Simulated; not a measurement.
System: fluorite-type ZrO2, space group Fm-3m, 3 atoms in the primitive cell, relaxed with r2SCAN; cubic a = 5.089 Å. Starting point: PBE, built-in PAW set, no spin polarisation, no spin-orbit coupling, 6×6×6 k mesh, 420 eV cutoff, fixed occupations. Many-body step: G0W0 with empty bands 98, screening cutoff 120 eV and frequency treatment contour deformation.

In PBE the smallest gap over these k points is 3.36 eV, with direct gaps of 3.80 eV at X, 3.89 eV at Γ and 5.64 eV at L.

> What does G0W0 give?

Over the k points that were corrected, the smallest gap goes from 3.36 eV in PBE (X to Γ) to 4.70 eV in G0W0 (X to Γ), a change of +1.34 eV (+40 %). Counted from the valence top, the lowest empty level moves by +1.28 eV at X, +1.34 eV at Γ and +1.41 eV at L; over the 14 points that were corrected the shifts run from +1.28 to +1.42 eV: a spread of 0.14 eV on a mean of 1.36 eV, so one scissor shift describes this level well. The top filled level also moves against the valence top, by −0.20 eV at L. Down to 2.1 eV under the top, the filled levels drop by about 0.09 eV more for each eV of depth, so the valence band is stretched by about 9 %.

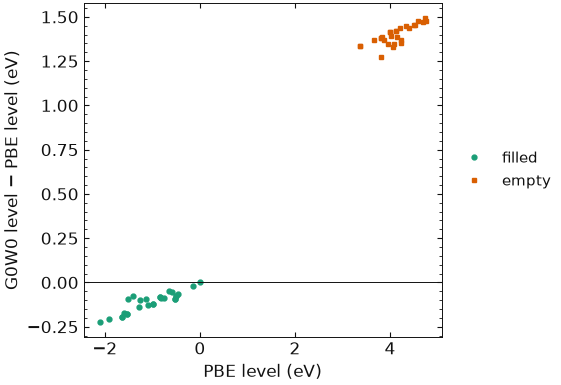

Change of each level from PBE to G0W0 against its PBE energy, both sets counted from their own valence top.

| k point | PBE direct gap (eV) | G0W0 direct gap (eV) |
| --- | --- | --- |
| X | 3.80 | 5.08 |
| Γ | 3.89 | 5.32 |
| L | 5.64 | 7.25 |

The usual form of ZrO2 is monoclinic (baddeleyite). Bands, cutoffs and mesh are finite, so these values aren't at the basis limit.

Timing: the run behind this (3 atoms in its input) took 28 s of wall time on 2 threads of Arm Neoverse V2. Command: `dft run input.yaml --threads 2 --pin off --max-ram 2211MiB --backend cpu --events-out ev --progress --plain --runs-dir out`. The host was shared, so the time is rough. The program was a development build.
